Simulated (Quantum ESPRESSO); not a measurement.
# TaCo₃: band-structure run (part 3 of 3)

The same run, continued: TaCo₃ (Pm-3m, 4 atoms in the cell); Kohn-Sham DFT of a periodic cell, PBEsol, GBRV 1.5 PBEsol, spin-polarised (Quantum ESPRESSO 7.5); cutoff 761.92 eV, 7×7×7 k-mesh, fermi-dirac of 0.05 eV, collinear spins. The structure derives from an entry of the Crystallography Open Database.

Geometry of the input (Å; fractional positions):
```
3.6700  0.0000  0.0000
0.0000  3.6700  0.0000
0.0000  0.0000  3.6700
Ta 0.0000  0.0000  0.0000
Co 0.5000  0.5000  0.0000
Co 0.5000  0.0000  0.5000
Co 0.0000  0.5000  0.5000
```

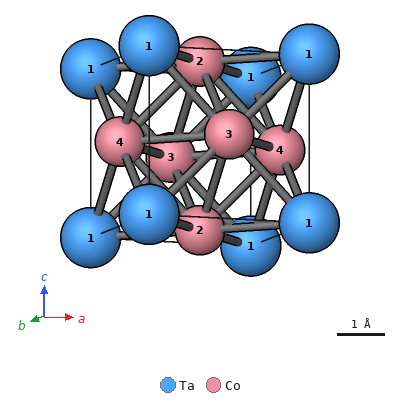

*The structure (ball-and-stick view of the cell of the calculation, seen at an oblique angle; atoms are numbered from 1 in the order of the input). An atom can appear more than once, as a periodic image.*

**Output, continued**
```
   -76.0908 -76.0879 -76.0866 -48.9316 -39.6086 -39.5554 -39.5449 -39.5440
   -39.4709 -39.4567 -39.4466 -39.4460 -39.4380 -15.4535 -15.4514 -15.4299
    13.9073  14.2645  14.3055  14.8212  16.5161  16.5670  16.7904  17.0005
    17.0811  17.1075  17.1658  17.2678  17.4063  17.5185  17.5524  17.8550
    18.5261  19.9413  19.9424  20.4115  20.4176  22.5329  22.5734  23.7636
    27.6744  28.7658  29.1517  29.9192  35.5353  35.8691

          k = 0.4286 0.4286 0.4286 (  2359 PWs)   bands (ev):

   -76.0894 -76.0879 -76.0879 -48.9307 -39.6224 -39.5567 -39.5567 -39.5567
   -39.4536 -39.4536 -39.4380 -39.4380 -39.4378 -15.4487 -15.4461 -15.4461
    13.8588  13.9837  13.9837  14.6311  16.7046  16.7046  16.8353  16.9601
    17.1028  17.1028  17.2535  17.2535  17.8797  18.1338  18.1338  18.6515
    18.8810  19.6238  19.6238  20.4702  20.4702  21.2625  22.9703  22.9703
    26.6228  28.8576  28.8576  29.2344  36.5266  36.5266

 ------ SPIN DOWN ----------

          k = 0.0000 0.0000 0.0000 (  2373 PWs)   bands (ev):

   -75.1839 -75.1509 -75.1509 -49.0440 -38.6982 -38.6982 -38.6982 -38.6418
   -38.6418 -38.6418 -38.4965 -38.4965 -38.4965 -15.5420 -15.5420 -15.5420
    10.0383  13.9070  13.9070  15.2534  15.2543  15.2543  15.2543  17.6740
    17.6740  17.6740  18.9217  18.9217  19.4228  19.7365  19.7365  19.7365
    21.5084  21.5084  21.6271  21.6271  21.6271  23.1219  23.1219  23.1219
    29.0825  30.6759  30.6759  30.6759  32.3039  32.3039

          k = 0.0000 0.0000 0.1429 (  2369 PWs)   bands (ev):

   -75.1824 -75.1524 -75.1509 -49.0439 -38.6945 -38.6945 -38.6927 -38.6430
   -38.6430 -38.6422 -38.5020 -38.4989 -38.4989 -15.5586 -15.5428 -15.5428
    10.3267  14.0678  14.0741  15.3374  15.3600  15.3807  15.3807  17.5488
    17.7572  17.7572  18.8122  18.9410  19.2318  19.2318  19.3144  19.7368
    20.2856  21.2044  21.2044  21.3506  22.0010  23.0822  23.9033  23.9033
    29.5498  29.7219  31.0482  31.0482  32.5382  33.2114

          k = 0.0000 0.0000 0.2857 (  2352 PWs)   bands (ev):

   -75.1785 -75.1562 -75.1509 -49.0438 -38.6850 -38.6850 -38.6791 -38.6468
   -38.6468 -38.6430 -38.5156 -38.5045 -38.5045 -15.5956 -15.5443 -15.5443
    11.1357  14.2657  14.5092  15.6041  15.6593  15.7552  15.7552  17.2040
    17.9527  17.9527  18.2923  18.2923  18.4719  18.8791  18.8925  19.0770
    19.7374  20.4630  20.4630  21.0050  21.7737  22.9973  25.4013  25.4013
    28.6644  29.6630  30.9528  30.9528  32.0402  34.1078

          k = 0.0000 0.0000 0.4286 (  2384 PWs)   bands (ev):

   -75.1738 -75.1609 -75.1509 -49.0437 -38.6745 -38.6745 -38.6663 -38.6525
   -38.6525 -38.6437 -38.5283 -38.5091 -38.5091 -15.6250 -15.5456 -15.5456
    12.2441  13.7888  14.9544  16.0178  16.0781  16.3501  16.3501  16.7471
    17.2475  17.2475  17.9714  18.3319  18.3356  18.3356  18.5189  19.0876
    19.7379  19.8414  19.8414  20.7509  21.3455  22.9334  26.9526  26.9526
    28.1312  29.1003  29.6774  29.6774  31.6754  34.4838

          k = 0.0000 0.1429 0.1429 (  2379 PWs)   bands (ev):

   -75.1810 -75.1530 -75.1517 -49.0438 -38.6961 -38.6909 -38.6843 -38.6492
   -38.6440 -38.6362 -38.5148 -38.5014 -38.4931 -15.5616 -15.5556 -15.5434
    10.6085  14.2260  14.2484  15.4149  15.4450  15.4935  15.5158  17.4809
    17.7935  17.8117  18.7281  18.8127  18.8765  18.9061  19.2384  19.6133
    19.7136  20.8156  21.1527  21.1827  22.5253  22.5534  23.8111  24.7860
    29.5676  30.1784  30.7779  31.4983  32.2424  32.8102

          k = 0.0000 0.1429 0.2857 (  2362 PWs)   bands (ev):

   -75.1773 -75.1564 -75.1519 -49.0436 -38.6916 -38.6816 -38.6725 -38.6553
   -38.6473 -38.6303 -38.5326 -38.5073 -38.4924 -15.5944 -15.5582 -15.5450
    11.4003  14.4497  14.6756  15.6683  15.7274  15.8082  15.8703  17.1869
    17.8490  17.9550  17.9980  18.1509  18.2763  18.6563  18.9410  19.0354
    19.5215  20.4481  20.6681  20.8275  22.1861  22.3021  24.6799  26.1935
    28.4697  29.6554  31.1082  31.3807  32.7661  33.0708

          k = 0.0000 0.1429 0.4286 (  2365 PWs)   bands (ev):

   -75.1727 -75.1609 -75.1519 -49.0435 -38.6842 -38.6714 -38.6693 -38.6556
   -38.6525 -38.6257 -38.5464 -38.5123 -38.4943 -15.6222 -15.5585 -15.5462
    12.5028  13.9468  15.1475  16.1072  16.1414  16.2442  16.4081  16.7593
    17.0471  17.2307  17.7661  17.9629  18.3293  18.5206  18.6263  18.8977
    19.3901  20.1417  20.1490  20.6688  21.5345  22.2993  25.8580  27.3176
    27.7610  28.6965  29.8458  31.3806  32.5392  34.1720

          k = 0.0000 0.2857 0.2857 (  2354 PWs)   bands (ev):

   -75.1739 -75.1576 -75.1541 -49.0432 -38.6988 -38.6731 -38.6642 -38.6606
   -38.6490 -38.6153 -38.5547 -38.5141 -38.4827 -15.5950 -15.5857 -15.5464
    12.1402  14.8032  15.0685  15.8316  15.9436  15.9551  16.1648  17.0611
    17.3547  17.4947  17.6901  17.9040  18.1039  18.4907  18.7355  19.0279
    19.2570  20.4273  20.5933  20.7904  21.3957  22.4446  24.0119  27.0193
    27.5540  30.0464  30.9765  31.9374  33.0426  33.6248

          k = 0.0000 0.2857 0.4286 (  2356 PWs)   bands (ev):

   -75.1697 -75.1609 -75.1549 -49.0429 -38.7028 -38.6638 -38.6636 -38.6565
   -38.6525 -38.6055 -38.5704 -38.5199 -38.4785 -15.6158 -15.5873 -15.5475
    13.1914  14.3548  15.5701  16.0005  16.2757  16.3119  16.5588  16.7722
    16.7728  17.1695  17.3642  17.6914  18.3380  18.4493  18.4769  18.7281
    19.0492  20.3926  20.5132  20.5971  21.2486  21.8079  24.4258  25.7873
    28.9474  29.4458  30.6631  31.3566  33.3472  34.3456

          k = 0.0000 0.4286 0.4286 (  2360 PWs)   bands (ev):

   -75.1655 -75.1613 -75.1586 -49.0424 -38.7137 -38.6575 -38.6567 -38.6563
   -38.6530 -38.5939 -38.5873 -38.5266 -38.4701 -15.6114 -15.6096 -15.5485
    14.0379  14.6573  15.5305  15.8421  16.5285  16.5373  16.6823  16.7620
    16.9711  17.0690  17.0848  17.4316  18.2276  18.2950  18.4065  18.4147
    18.8288  20.4855  20.5608  20.7446  20.7760  21.5776  23.7806  24.9162
    29.3855  30.1637  30.3498  32.1089  33.3213  34.0352

          k = 0.1429 0.1429 0.1429 (  2364 PWs)   bands (ev):

   -75.1797 -75.1530 -75.1530 -49.0437 -38.6988 -38.6832 -38.6832 -38.6475
   -38.6475 -38.6322 -38.5280 -38.4951 -38.4951 -15.5645 -15.5556 -15.5556
    10.8815  14.3995  14.3995  15.4839  15.5428  15.5428  15.6793  17.4253
    17.8339  17.8339  18.4948  18.4948  18.8269  18.8269  19.0344  19.2403
    19.6249  20.8387  20.8387  21.3960  21.3960  23.8752  23.8752  24.4876
    30.1022  30.1022  30.9927  31.5001  31.7983  32.6878

          k = 0.1429 0.1429 0.2857 (  2354 PWs)   bands (ev):

   -75.1761 -75.1565 -75.1529 -49.0434 -38.6959 -38.6808 -38.6765 -38.6520
   -38.6409 -38.6263 -38.5482 -38.4997 -38.4916 -15.5932 -15.5606 -15.5555
    11.6490  14.6147  14.8121  15.7095  15.7949  15.8010  16.0357  17.1785
    17.7891  17.8124  17.9256  17.9955  18.1451  18.7248  18.7766  18.8288
    19.5331  20.4526  20.5744  20.8237  21.5704  22.8432  25.1896  25.2708
    28.8986  29.0666  31.6106  31.8980  31.9512  33.1647

          k = 0.1429 0.1429 0.4286 (  2358 PWs)   bands (ev):

   -75.1717 -75.1609 -75.1529 -49.0432 -38.6879 -38.6789 -38.6782 -38.6544
   -38.6325 -38.6222 -38.5629 -38.5036 -38.4919 -15.6194 -15.5613 -15.5555
    12.7309  14.0767  15.3225  15.9832  16.1368  16.2283  16.4733  16.7865
    17.1237  17.2237  17.6532  17.8811  18.1920  18.4868  18.6413  18.7317
    19.4451  20.1273  20.3781  20.6239  21.5214  22.0315  26.0463  26.4657
    27.5349  28.0256  31.2688  31.3671  33.6696  33.9958

          k = 0.1429 0.2857 0.2857 (  2367 PWs)   bands (ev):

   -75.1730 -75.1576 -75.1550 -49.0429 -38.7006 -38.6854 -38.6783 -38.6429
   -38.6349 -38.6147 -38.5716 -38.5015 -38.4836 -15.5940 -15.5841 -15.5575
    12.3420  14.9245  15.0353  15.7956  15.9220  16.0407  16.3581  17.0966
    17.4032  17.5021  17.6408  17.8976  17.9827  18.4921  18.5593  18.7870
    19.4288  20.3543  20.4354  20.8403  21.0568  23.1564  24.1395  25.8449
    27.7566  30.1029  30.2268  31.6967  33.5116  33.7025

          k = 0.1429 0.2857 0.4286 (  2357 PWs)   bands (ev):

   -75.1690 -75.1609 -75.1556 -49.0425 -38.7035 -38.6852 -38.6810 -38.6394
   -38.6283 -38.6054 -38.5879 -38.5053 -38.4789 -15.6130 -15.5860 -15.5576
    13.3269  14.3941  15.3792  15.8693  16.0839  16.5050  16.6562  16.9001
    17.1233  17.3465  17.4110  17.7083  18.1021  18.2669  18.4192  18.6303
    19.2668  20.3708  20.4545  20.6726  21.0281  22.1784  24.5787  25.3108
    27.9907  28.8956  30.7899  31.9798  33.3574  34.4666

          k = 0.1429 0.4286 0.4286 (  2362 PWs)   bands (ev):

   -75.1652 -75.1613 -75.1589 -49.0419 -38.7144 -38.6843 -38.6825 -38.6291
   -38.6275 -38.6051 -38.5939 -38.5097 -38.4702 -15.6085 -15.6066 -15.5578
    14.0396  14.6305  15.0886  15.4690  16.6141  16.8827  16.9047  17.0651
    17.1975  17.2340  17.3682  17.5016  18.0073  18.1069  18.2623  18.3228
    19.0537  20.4996  20.5778  20.7456  20.8118  21.9086  23.8141  24.2900
    28.7859  29.8802  29.9187  31.1370  34.0088  34.6994

          k = 0.2857 0.2857 0.2857 (  2356 PWs)   bands (ev):

   -75.1704 -75.1575 -75.1575 -49.0422 -38.7047 -38.6939 -38.6939 -38.6217
   -38.6217 -38.6106 -38.5974 -38.4859 -38.4859 -15.5941 -15.5803 -15.5803
    12.8915  14.9499  14.9499  15.5942  16.2761  16.2761  16.6921  17.2186
    17.5033  17.5033  17.5701  17.8596  17.8596  18.1630  18.4528  18.4528
    19.5518  20.2118  20.2118  20.9100  20.9100  24.0192  24.1456  24.1456
    27.9431  29.0979  29.0979  32.5950  34.0202  34.0202

          k = 0.2857 0.2857 0.4286 (  2367 PWs)   bands (ev):

   -75.1670 -75.1609 -75.1575 -49.0416 -38.7062 -38.7028 -38.6980 -38.6186
   -38.6145 -38.6086 -38.6033 -38.4879 -38.4778 -15.6066 -15.5860 -15.5773
    13.6528  14.4426  14.8789  15.4557  16.4891  16.8359  16.9614  17.2632
    17.5190  17.6272  17.6433  17.7216  17.8735  17.9577  18.1702  18.3752
    19.4558  20.2959  20.3204  20.8506  20.9126  22.6447  23.6697  24.7796
    27.3834  28.4122  29.9949  31.2816  34.4949  35.1581

          k = 0.2857 0.4286 0.4286 (  2360 PWs)   bands (ev):

   -75.1642 -75.1612 -75.1599 -49.0409 -38.7161 -38.7058 -38.7047 -38.6316
   -38.6066 -38.6057 -38.5938 -38.4852 -38.4704 -15.6021 -15.5999 -15.5784
    14.0207  14.4351  14.5088  15.0628  17.0221  17.1855  17.2896  17.5162
    17.6376  17.7285  17.7964  17.8014  17.8818  17.9646  18.0646  18.0658
    19.3703  20.3416  20.3609  20.9071  20.9103  22.5231  22.8139  23.7865
    27.7667  28.8622  29.2310  30.0038  35.5754  35.8691

          k = 0.4286 0.4286 0.4286 (  2359 PWs)   bands (ev):

   -75.1628 -75.1612 -75.1612 -49.0400 -38.7177 -38.7172 -38.7172 -38.6478
   -38.5942 -38.5942 -38.5932 -38.4707 -38.4707 -15.5973 -15.5946 -15.5946
    14.0248  14.1720  14.1720  14.8844  17.3867  17.3867  17.5636  17.5770
    17.6649  17.6649  17.7912  17.7912  18.0770  18.5762  18.5762  18.8396
    19.5109  19.9855  19.9855  21.0196  21.0196  21.6677  22.9446  22.9446
    26.7646  28.9407  28.9407  29.3258  36.4048  36.4048

     the Fermi energy is    18.7965 ev

!    total energy              =   -1036.63804790 Ry
     estimated scf accuracy    <          4.2E-10 Ry
     smearing contrib. (-TS)   =      -0.00263273 Ry
     internal energy E=F+TS    =   -1036.63541517 Ry

     The total energy is F=E-TS. E is the sum of the following terms:
     one-electron contribution =    -514.07528094 Ry
     hartree contribution      =     297.25413653 Ry
     xc contribution           =    -138.95553890 Ry
     ewald contribution        =    -680.85873186 Ry

     total magnetization       =     1.64 Bohr mag/cell
     absolute magnetization    =     2.53 Bohr mag/cell

     convergence has been achieved in  21 iterations

     negative rho (up, down):  4.911E-02 4.924E-02

     Forces acting on atoms (cartesian axes, Ry/au):

     atom    1 type  1   force =     0.00000000    0.00000000    0.00000000
     atom    2 type  2   force =     0.00000000    0.00000000    0.00000000
     atom    3 type  2   force =     0.00000000    0.00000000    0.00000000
     atom    4 type  2   force =     0.00000000    0.00000000    0.00000000

     Total force =     0.000000     Total SCF correction =     0.000000

     Computing stress (Cartesian axis) and pressure

     negative rho (up, down):  4.911E-02 4.924E-02
          total   stress  (Ry/bohr**3)                   (kbar)     P=     -139.70
  -0.00094963   0.00000000   0.00000000         -139.70        0.00        0.00
   0.00000000  -0.00094963   0.00000000            0.00     -139.70        0.00
   0.00000000   0.00000000  -0.00094963            0.00        0.00     -139.70

=------------------------------------------------------------------------------=
   JOB DONE.
=------------------------------------------------------------------------------=
```

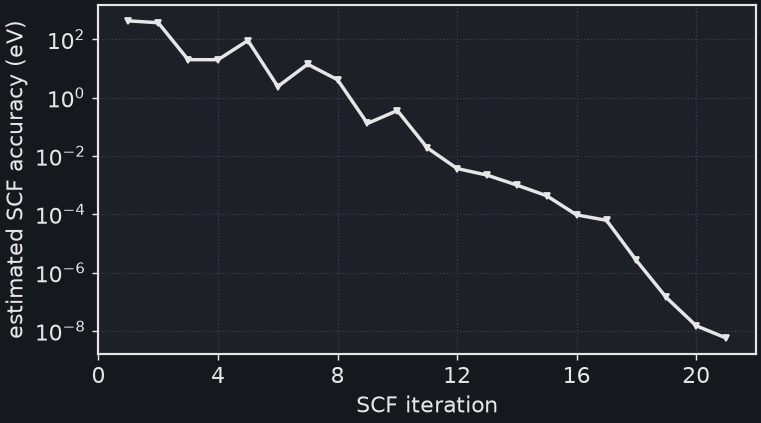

*Convergence of the self-consistent field: estimated SCF accuracy against the iteration.*

The field takes 21 iterations in all.

The PBEsol band structure behind this (4 atoms in its input) took 2.6 min of wall time on 2 MPI ranks of Intel Xeon Platinum 8375C (Ice Lake). The host was shared, so the time is rough.
